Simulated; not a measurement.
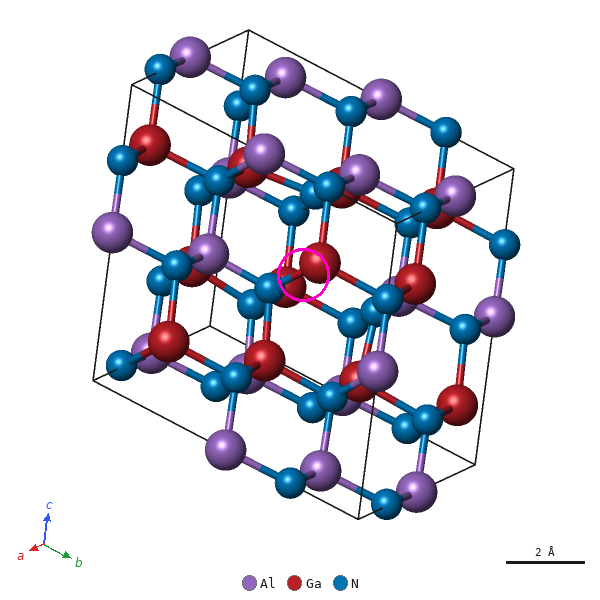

This ball-and-stick model is shown slightly off an axis. The frame is the supercell; atoms at its boundary are shown with their periodic copies. The host is AlGaN2, in a cell of 32 sites, and the cell carries a charge of -3. A ring marks the defect's site.

Question: Describe the defect.

Answer: An aluminium vacancy. Around the empty site lie four N at about 2.1 Å.

Electronic-structure method: DFT PBE, scalar-relativistic, plane waves, PAW. Parameters: plane waves up to 420 eV, a 2×2×2 k-point grid, Gaussian smearing of 0.01 eV, collinear spins.

Question: Does the defective cell carry a moment?

Answer: No net moment.

The atoms were relaxed in the host's cell with DFT PBE, scalar-relativistic, plane waves, PAW.

Run time: the PBE relaxation behind this (31 atoms in its input) took 2.1 min on 4 threads of Intel Xeon at 2.5 GHz (Skylake/Cascade Lake), with a peak memory of 1.3 GiB. The machine was shared, and the program was a development build.
